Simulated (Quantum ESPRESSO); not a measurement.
## Electronic-structure run of SiO₂ (part 2 of 2)

SiO₂ (P4₁2₁2, 12 atoms in the cell); Kohn-Sham DFT of a periodic cell, PBEsol, GBRV 1.5 PBEsol, no spin polarisation (Quantum ESPRESSO 7.5); cutoff 612.26 eV, 6×6×4 k-mesh, fermi-dirac of 0.05 eV. The structure derives from an entry of the Crystallography Open Database.

Geometry of the input (Å; fractional positions):
```
4.9820  0.0000  0.0000
0.0000  4.9820  0.0000
0.0000  0.0000  6.9630
Si 0.7990  0.2010  0.7500
Si 0.7010  0.7010  0.5000
Si 0.2010  0.7990  0.2500
Si 0.2990  0.2990  0.0000
O  0.1035  0.2399  0.8219
O  0.2601  0.6035  0.0719
O  0.8965  0.7601  0.3219
O  0.7399  0.3965  0.5719
O  0.6035  0.2601  0.9281
O  0.7601  0.8965  0.6781
O  0.3965  0.7399  0.4281
O  0.2399  0.1035  0.1781
```

### Log, continued
```
   -18.0991 -17.2996 -17.1688 -16.0765 -16.0435 -16.0034 -15.9843 -15.9713
    -8.1859  -6.3489  -6.0358  -4.5565  -4.5382  -4.4338  -4.0028  -3.8326
    -1.9456  -1.6873  -1.6172  -1.1060  -1.1056  -0.7736  -0.7733  -0.5749
    -0.5200  -0.2160   0.0286   0.0898   0.5301   0.8818   0.9559   1.1658
     7.2780  10.1054  10.1291  10.4814  10.4930  10.9903  11.2048  11.4249
    12.2951  12.5563  12.5693

          k = 0.0000 0.1416 0.1520 (  5929 PWs)   bands (ev):

   -18.0385 -17.5887 -16.8472 -16.2139 -16.0082 -15.9997 -15.9819 -15.9731
    -8.0229  -6.9344  -5.4975  -4.6953  -4.4256  -4.3699  -4.0929  -3.9309
    -1.8651  -1.6547  -1.5525  -1.1667  -1.0515  -0.8906  -0.7140  -0.5832
    -0.5581  -0.4210   0.0796   0.3681   0.6360   0.7109   0.8490   1.1345
     7.5893   9.4380  10.2599  10.6234  10.8550  10.9576  11.0438  11.5332
    11.9551  12.2227  12.6530

          k = 0.0000 0.1416-0.3040 (  5934 PWs)   bands (ev):

   -17.8625 -17.8625 -16.4897 -16.4897 -15.9985 -15.9985 -15.9772 -15.9772
    -7.5731  -7.5731  -4.9921  -4.9921  -4.2855  -4.2855  -4.1504  -4.1504
    -1.6743  -1.6743  -1.4296  -1.4296  -0.9138  -0.9138  -0.6706  -0.6706
    -0.5748  -0.5748   0.3671   0.3671   0.6094   0.6094   0.9401   0.9401
     8.4079   8.4079  10.6019  10.6019  10.9182  10.9182  11.3946  11.3946
    11.8082  11.8083  12.5327

          k = 0.0000 0.2832 0.0000 (  5948 PWs)   bands (ev):

   -17.9352 -17.4694 -16.9678 -16.3428 -16.0508 -16.0352 -15.9810 -15.9734
    -7.7838  -6.7406  -5.6217  -4.7739  -4.3887  -4.2656  -4.0897  -3.8992
    -2.0219  -1.6036  -1.5053  -1.2586  -1.1029  -1.0309  -0.8489  -0.4860
    -0.4371  -0.2167  -0.1517   0.2872   0.5320   0.6741   0.8804   0.9382
     8.0275  10.0375  10.3613  10.3808  10.6929  10.8433  11.1742  11.3485
    11.9611  12.0826  12.3323

          k = 0.0000 0.2832 0.1520 (  5942 PWs)   bands (ev):

   -17.8892 -17.5821 -16.8390 -16.4248 -16.0375 -16.0299 -15.9798 -15.9744
    -7.6786  -6.9875  -5.3735  -4.8060  -4.3317  -4.2749  -4.1366  -3.9783
    -1.9990  -1.6385  -1.4455  -1.3734  -1.0693  -0.9771  -0.7689  -0.5238
    -0.4940  -0.3725   0.0177   0.2542   0.5188   0.6151   0.8148   1.0901
     8.2637   9.7281  10.1798  10.5620  10.6779  11.0104  11.2096  11.2677
    11.4915  12.0265  12.4084

          k = 0.0000 0.2832-0.3040 (  5952 PWs)   bands (ev):

   -17.7602 -17.7602 -16.6154 -16.6154 -16.0262 -16.0262 -15.9770 -15.9770
    -7.3858  -7.3858  -5.0015  -5.0015  -4.2449  -4.2449  -4.1532  -4.1532
    -1.8592  -1.8592  -1.3747  -1.3747  -0.9906  -0.9906  -0.6406  -0.6406
    -0.5173  -0.5173   0.2616   0.2616   0.4002   0.4002   1.0452   1.0452
     8.9067   8.9067  10.4327  10.4327  10.8521  10.8521  11.2562  11.2562
    11.5394  11.5394  12.6952

          k = 0.0000-0.4249 0.0000 (  5932 PWs)   bands (ev):

   -17.7045 -17.7045 -16.6712 -16.6712 -16.0519 -16.0519 -15.9769 -15.9769
    -7.2589  -7.2589  -5.1447  -5.1447  -4.2321  -4.2321  -4.0475  -4.0475
    -1.8323  -1.8323  -1.4438  -1.4438  -1.0133  -1.0133  -0.7761  -0.7761
    -0.3773  -0.3773   0.2191   0.2191   0.5959   0.5959   0.7787   0.7787
     9.0205   9.0205  10.4857  10.4857  11.0093  11.0094  11.1756  11.1756
    11.8389  11.8390  12.3991

          k = 0.0000-0.4249 0.1520 (  5924 PWs)   bands (ev):

   -17.7016 -17.7016 -16.6816 -16.6816 -16.0440 -16.0440 -15.9769 -15.9769
    -7.2746  -7.2746  -5.0779  -5.0779  -4.2279  -4.2279  -4.0980  -4.0980
    -1.9043  -1.9043  -1.3606  -1.3606  -1.0057  -1.0057  -0.7574  -0.7574
    -0.4369  -0.4369   0.2435   0.2435   0.3982   0.3982   0.9778   0.9778
     9.1529   9.1529  10.3759  10.3759  10.6974  10.6974  11.3317  11.3317
    11.7265  11.7265  12.5059

          k = 0.0000-0.4249-0.3040 (  5912 PWs)   bands (ev):

   -17.6987 -17.6987 -16.6918 -16.6918 -16.0363 -16.0363 -15.9768 -15.9768
    -7.2898  -7.2898  -5.0050  -5.0050  -4.1895  -4.1895  -4.1894  -4.1894
    -1.9678  -1.9678  -1.2544  -1.2544  -1.0241  -1.0241  -0.7322  -0.7322
    -0.5130  -0.5130   0.2585   0.2585   0.3063   0.3063   1.0852   1.0852
     9.3430   9.3430  10.1947  10.1947  10.4899  10.4899  11.4388  11.4388
    11.5809  11.5809  12.7109

          k = 0.1416 0.1416 0.0000 (  5912 PWs)   bands (ev):

   -18.0397 -17.2315 -17.2281 -16.1635 -16.0467 -16.0035 -16.0018 -15.9865
    -8.0341  -6.2042  -6.1783  -4.6945  -4.4603  -4.3277  -3.9996  -3.8374
    -1.9312  -1.8145  -1.5512  -1.0727  -1.0481  -0.8781  -0.7383  -0.6302
    -0.6233  -0.1927  -0.0128   0.2296   0.4344   0.8428   0.8704   1.0972
     7.5563  10.0316  10.3629  10.4475  10.5303  10.9701  11.2323  11.7406
    11.7877  12.1962  12.5799

          k = 0.1416 0.1416 0.1520 (  5938 PWs)   bands (ev):

   -17.9822 -17.5556 -16.8758 -16.2827 -16.0190 -16.0017 -15.9986 -15.9891
    -7.8850  -6.8719  -5.5429  -4.7696  -4.4023  -4.2844  -4.0822  -3.9242
    -1.9095  -1.6898  -1.5279  -1.2572  -1.0568  -0.8870  -0.7275  -0.6186
    -0.5092  -0.3141  -0.0345   0.3565   0.6057   0.6495   0.7930   1.1031
     7.8421   9.5382  10.3101  10.6734  10.8559  10.9412  11.0764  11.5063
    11.7838  12.2535  12.3907

          k = 0.1416 0.1416-0.3040 (  5950 PWs)   bands (ev):

   -17.8154 -17.8154 -16.5419 -16.5419 -16.0036 -16.0036 -15.9931 -15.9931
    -7.4706  -7.4706  -5.0446  -5.0446  -4.2652  -4.2652  -4.1133  -4.1133
    -1.7203  -1.7203  -1.4735  -1.4735  -0.9913  -0.9913  -0.5836  -0.5836
    -0.5035  -0.5035   0.2445   0.2445   0.5545   0.5545   0.9577   0.9577
     8.5981   8.5981  10.6484  10.6485  10.8915  10.8915  11.2726  11.2726
    11.9374  11.9377  12.2968

          k = 0.1416 0.2832 0.0000 (  5940 PWs)   bands (ev):

   -17.8741 -17.4020 -17.0312 -16.4174 -16.0530 -16.0353 -16.0008 -15.9947
    -7.6349  -6.5917  -5.7925  -4.9545  -4.2871  -4.1594  -4.0317  -3.8668
    -1.9801  -1.7197  -1.5629  -1.2922  -1.0639  -0.9498  -0.8463  -0.6361
    -0.5793  -0.2583  -0.0065   0.3592   0.4743   0.6301   0.7904   0.9120
     8.2674  10.0882  10.1696  10.5525  10.7138  10.9305  11.2383  11.5569
    11.8721  12.2036  12.3277

          k = 0.1416 0.2832 0.1520 (  5952 PWs)   bands (ev):

   -17.8297 -17.5257 -16.8925 -16.4918 -16.0411 -16.0316 -16.0002 -15.9967
    -7.5347  -6.8605  -5.5222  -4.9838  -4.2564  -4.1583  -4.0808  -3.9327
    -1.9959  -1.6616  -1.5322  -1.4277  -1.0932  -0.9575  -0.7880  -0.5620
    -0.4644  -0.3081  -0.0203   0.2200   0.4412   0.6057   0.7887   1.0329
     8.4933   9.7912  10.2403  10.6784  10.7185  10.9880  11.1282  11.3545
    11.6581  12.0142  12.3190

          k = 0.1416 0.2832-0.3040 (  5944 PWs)   bands (ev):

   -17.7041 -17.7041 -16.6722 -16.6722 -16.0294 -16.0294 -15.9993 -15.9993
    -7.2541  -7.2541  -5.1593  -5.1593  -4.1885  -4.1885  -4.0679  -4.0679
    -1.8828  -1.8828  -1.4032  -1.4032  -1.1116  -1.1116  -0.5498  -0.5498
    -0.4207  -0.4207   0.1051   0.1051   0.3979   0.3979   1.0070   1.0070
     9.0922   9.0922  10.5326  10.5326  10.8339  10.8339  11.2629  11.2629
    11.5767  11.5767  12.6007

          k = 0.1416-0.4249 0.0000 (  5958 PWs)   bands (ev):

   -17.6405 -17.6405 -16.7389 -16.7389 -16.0529 -16.0529 -15.9980 -15.9980
    -7.1121  -7.1121  -5.3312  -5.3312  -4.1303  -4.1303  -3.9755  -3.9755
    -1.8144  -1.8144  -1.5510  -1.5510  -1.0205  -1.0205  -0.7225  -0.7225
    -0.5162  -0.5162   0.2678   0.2678   0.6015   0.6015   0.7100   0.7100
     9.1954   9.1954  10.3885  10.3885  11.0542  11.0542  11.3135  11.3135
    11.9622  11.9622  12.4688

          k = 0.1416-0.4249 0.1520 (  5970 PWs)   bands (ev):

   -17.6378 -17.6378 -16.7467 -16.7467 -16.0466 -16.0466 -15.9992 -15.9992
    -7.1254  -7.1254  -5.2784  -5.2784  -4.1306  -4.1306  -4.0165  -4.0165
    -1.9010  -1.9010  -1.4415  -1.4415  -1.0839  -1.0839  -0.6745  -0.6745
    -0.4608  -0.4608   0.2397   0.2397   0.3529   0.3529   0.9300   0.9300
     9.3293   9.3293  10.3553  10.3553  10.8796  10.8796  11.2845  11.2845
    11.7613  11.7613  12.5756

          k = 0.1416-0.4249-0.3040 (  5952 PWs)   bands (ev):

   -17.6350 -17.6350 -16.7544 -16.7544 -16.0399 -16.0399 -16.0007 -16.0007
    -7.1383  -7.1383  -5.2228  -5.2228  -4.1216  -4.1216  -4.0700  -4.0700
    -1.9676  -1.9676  -1.2891  -1.2891  -1.1973  -1.1973  -0.6470  -0.6470
    -0.3767  -0.3767   0.1024   0.1024   0.3137   0.3137   1.0290   1.0290
     9.5240   9.5240  10.2699  10.2699  10.6444  10.6444  11.3786  11.3786
    11.5408  11.5408  12.8090

          k = 0.2832 0.2832 0.0000 (  5950 PWs)   bands (ev):

   -17.7030 -17.2165 -17.2060 -16.6373 -16.0569 -16.0376 -16.0326 -16.0215
    -7.2433  -6.2514  -6.1662  -5.3058  -4.1073  -3.9694  -3.9498  -3.8064
    -1.9089  -1.7682  -1.6721  -1.4061  -1.1615  -1.0079  -0.8858  -0.7782
    -0.6750  -0.1435  -0.0637   0.4307   0.4730   0.5394   0.6964   0.8279
     8.8732  10.1402  10.1767  10.3574  10.9256  11.0663  11.2441  11.6041
    12.2214  12.3092  12.4855

          k = 0.2832 0.2832 0.1520 (  5961 PWs)   bands (ev):

   -17.6662 -17.4027 -17.0101 -16.6892 -16.0499 -16.0366 -16.0326 -16.0247
    -7.1649  -6.6126  -5.7973  -5.3350  -4.0915  -3.9885  -3.9788  -3.8561
    -1.9879  -1.7120  -1.5734  -1.5399  -1.2247  -1.0390  -0.8408  -0.5525
    -0.5277  -0.2745   0.0656   0.1597   0.2768   0.6071   0.7808   0.8976
     9.0748  10.0056  10.2891  10.5951  10.8811  11.0571  11.2020  11.3346
    11.7244  12.0179  12.2647

          k = 0.2832 0.2832-0.3040 (  5960 PWs)   bands (ev):

   -17.5612 -17.5612 -16.8256 -16.8256 -16.0387 -16.0387 -16.0310 -16.0310
    -6.9436  -6.9436  -5.4816  -5.4816  -4.0528  -4.0528  -3.9468  -3.9468
    -1.9280  -1.9280  -1.4262  -1.4262  -1.2689  -1.2689  -0.5657  -0.5657
    -0.2526  -0.2526  -0.0918  -0.0918   0.3828   0.3828   0.9172   0.9172
     9.5744   9.5744  10.6393  10.6393  10.8791  10.8791  11.1910  11.1910
    11.5684  11.5685  12.3387

          k = 0.2832-0.4249 0.0000 (  5954 PWs)   bands (ev):

   -17.4604 -17.4604 -16.9337 -16.9337 -16.0547 -16.0547 -16.0320 -16.0320
    -6.7303  -6.7303  -5.7384  -5.7384  -3.9684  -3.9684  -3.8240  -3.8240
    -1.7966  -1.7966  -1.6332  -1.6332  -1.1765  -1.1765  -0.9074  -0.9074
    -0.4034  -0.4034   0.1661   0.1661   0.6056   0.6056   0.6932   0.6932
     9.6162   9.6162  10.2642  10.2642  11.1068  11.1068  11.4081  11.4081
    12.3202  12.3205  12.6302

          k = 0.2832-0.4249 0.1520 (  5952 PWs)   bands (ev):

   -17.4583 -17.4583 -16.9366 -16.9366 -16.0520 -16.0520 -16.0343 -16.0343
    -6.7350  -6.7350  -5.7097  -5.7097  -3.9718  -3.9718  -3.8611  -3.8611
    -1.8802  -1.8802  -1.5539  -1.5539  -1.2203  -1.2203  -0.7968  -0.7968
    -0.3471  -0.3471   0.0974   0.0974   0.4505   0.4505   0.8111   0.8111
     9.7669   9.7669  10.3702  10.3702  11.0774  11.0774  11.3175  11.3175
    11.7521  11.7524  12.4132

          k = 0.2832-0.4249-0.3040 (  5976 PWs)   bands (ev):

   -17.4562 -17.4562 -16.9395 -16.9395 -16.0481 -16.0481 -16.0377 -16.0377
    -6.7395  -6.7395  -5.6804  -5.6804  -3.9674  -3.9674  -3.9069  -3.9069
    -1.9370  -1.9370  -1.4971  -1.4971  -1.2463  -1.2463  -0.7160  -0.7160
    -0.1702  -0.1702  -0.1081  -0.1081   0.3890   0.3890   0.8590   0.8590
    10.0098  10.0098  10.4451  10.4451  10.9270  10.9270  11.3344  11.3344
    11.3706  11.3707  12.1975

          k =-0.4249-0.4249 0.0000 (  5956 PWs)   bands (ev):

   -17.2093 -17.2093 -17.1954 -17.1954 -16.0546 -16.0546 -16.0463 -16.0463
    -6.2916  -6.2916  -6.1755  -6.1755  -3.8911  -3.8911  -3.7470  -3.7470
    -1.7895  -1.7895  -1.6242  -1.6242  -1.2833  -1.2833  -1.0808  -1.0808
    -0.1298  -0.1298  -0.0991  -0.0991   0.6473   0.6473   0.6940   0.6940
     9.9734   9.9734  10.1121  10.1121  11.0725  11.0725  11.4776  11.4776
    12.4021  12.4022  12.6201

          k =-0.4249-0.4249 0.1520 (  5912 PWs)   bands (ev):

   -17.2068 -17.2068 -17.1969 -17.1969 -16.0542 -16.0542 -16.0483 -16.0483
    -6.2663  -6.2663  -6.1832  -6.1832  -3.8918  -3.8918  -3.7889  -3.7889
    -1.7946  -1.7946  -1.7081  -1.7081  -1.1509  -1.1509  -1.0454  -1.0454
    -0.1343  -0.1343  -0.0947  -0.0947   0.6179   0.6179   0.6620   0.6620
    10.1423  10.1423  10.2816  10.2816  11.1299  11.1299  11.3469  11.3470
    11.7698  11.7698  12.1697

          k =-0.4249-0.4249-0.3040 (  5992 PWs)   bands (ev):

   -17.2014 -17.2014 -17.2014 -17.2014 -16.0520 -16.0520 -16.0520 -16.0520
    -6.2159  -6.2159  -6.2159  -6.2159  -3.8617  -3.8617  -3.8617  -3.8617
    -1.7816  -1.7816  -1.7816  -1.7816  -1.0265  -1.0265  -1.0265  -1.0265
    -0.1165  -0.1165  -0.1165  -0.1165   0.6088   0.6088   0.6088   0.6088
    10.4869  10.4869  10.4869  10.4869  11.0638  11.0638  11.0638  11.0639
    11.6272  11.6272  11.6272

     the Fermi energy is     5.3173 ev

!    total energy              =    -297.40101286 Ry
     estimated scf accuracy    <          2.1E-09 Ry
     smearing contrib. (-TS)   =      -0.00000000 Ry
     internal energy E=F+TS    =    -297.40101286 Ry

     The total energy is F=E-TS. E is the sum of the following terms:
     one-electron contribution =    -184.06955440 Ry
     hartree contribution      =     123.01363940 Ry
     xc contribution           =     -76.42458566 Ry
     ewald contribution        =    -159.92051220 Ry

     convergence has been achieved in  10 iterations

     Forces acting on atoms (cartesian axes, Ry/au):

     atom    1 type  1   force =     0.00365493   -0.00365493   -0.00000000
     atom    2 type  1   force =    -0.00365493   -0.00365493    0.00000000
     atom    3 type  1   force =    -0.00365493    0.00365493   -0.00000000
     atom    4 type  1   force =     0.00365493    0.00365493    0.00000000
     atom    5 type  2   force =     0.00164740   -0.00272616   -0.01239558
     atom    6 type  2   force =     0.00272616    0.00164740   -0.01239558
     atom    7 type  2   force =    -0.00164740    0.00272616   -0.01239558
     atom    8 type  2   force =    -0.00272616   -0.00164740   -0.01239558
     atom    9 type  2   force =     0.00164740    0.00272616    0.01239558
     atom   10 type  2   force =     0.00272616   -0.00164740    0.01239558
     atom   11 type  2   force =    -0.00164740   -0.00272616    0.01239558
     atom   12 type  2   force =    -0.00272616    0.00164740    0.01239558

     Total force =     0.037646     Total SCF correction =     0.000088

     Computing stress (Cartesian axis) and pressure

          total   stress  (Ry/bohr**3)                   (kbar)     P=       42.78
   0.00027543   0.00000000   0.00000000           40.52        0.00        0.00
   0.00000000   0.00027543   0.00000000            0.00       40.52        0.00
   0.00000000   0.00000000   0.00032150            0.00        0.00       47.29

=------------------------------------------------------------------------------=
   JOB DONE.
=------------------------------------------------------------------------------=
```

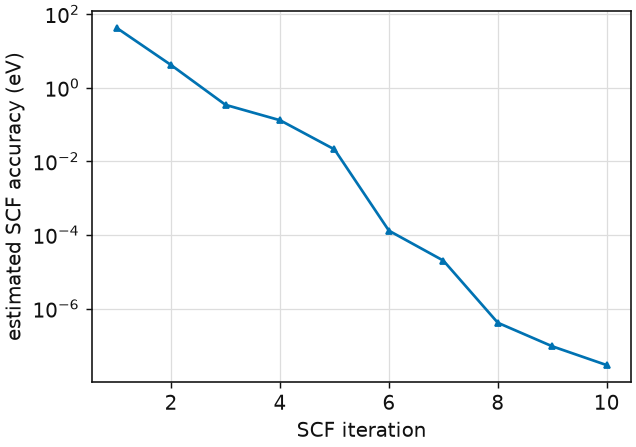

Fig. 1: Convergence of the self-consistent field: estimated SCF accuracy against the iteration. The field takes 10 iterations in all.

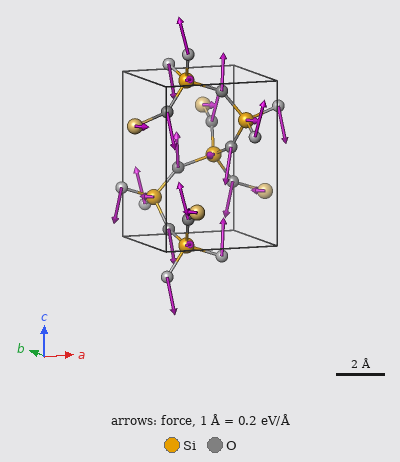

Fig. 2: Forces on the atoms as pink arrows (ball-and-stick view of the cell of the calculation, seen slightly off an axis; neighbours outside the cell are drawn fainter). The largest act on all 8 O atoms (0.33 eV/Å); all 4 Si atoms (0.13 eV/Å). Atoms are counted from 1 in the order of the input and aren't labelled in the picture. The geometry is not a stationary point of this energy.

Cost: the PBEsol band structure behind this (12 atoms in its input) took 3 min on 2 MPI ranks of Intel Xeon 6975P-C (Granite Rapids). The host was shared with other jobs.
